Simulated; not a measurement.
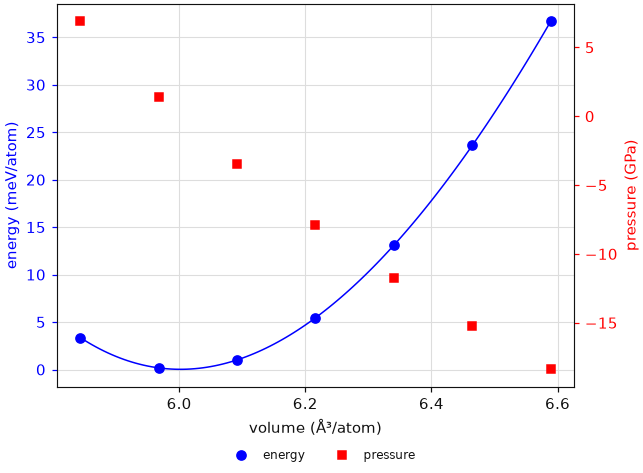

The figure shows the energy and pressure against volume for NiH, space group Fm-3m (No. 225).

Cell as given: a = 2.600 Å, b = 2.600 Å, c = 2.600 Å, α = 60.00°, β = 60.00°, γ = 60.00°; 2 atoms.

Calculation: all-electron LAPW DFT, collinear spins; energies at scaled volumes of the given cell, shape and fractions fixed, counted from the fit's minimum, third-order Birch-Murnaghan fit. Level: LDA, collinear spin.

```
         setting                                   value
          k mesh                                12×12×12
     occupations                                Gaussian
  smearing width                                 0.05 eV
      potentials  all electron LAPW, scalar relativistic
program settings               basis error eV/atom 0.001
```

Question: What equilibrium volume and bulk modulus follow from the curve?

Answer: A third-order Birch–Murnaghan fit gives V0 = 6.00 Å³/atom, B0 = 243 GPa and B′ = 4.5.

Question: Read off the course of the pressure.

Answer: It falls from 6.90 GPa at volume 5.8431 Å³/atom to −18.38 GPa at 6.5890 Å³/atom, and changes sign near 6.00 Å³/atom.

Caveats: the program warns: seeded moment not kept.

Cost: the LDA equation of state behind this (2 atoms in its input) took 60 s on 2 threads of Arm Neoverse V1. The host was shared with other jobs. The program was a development build.
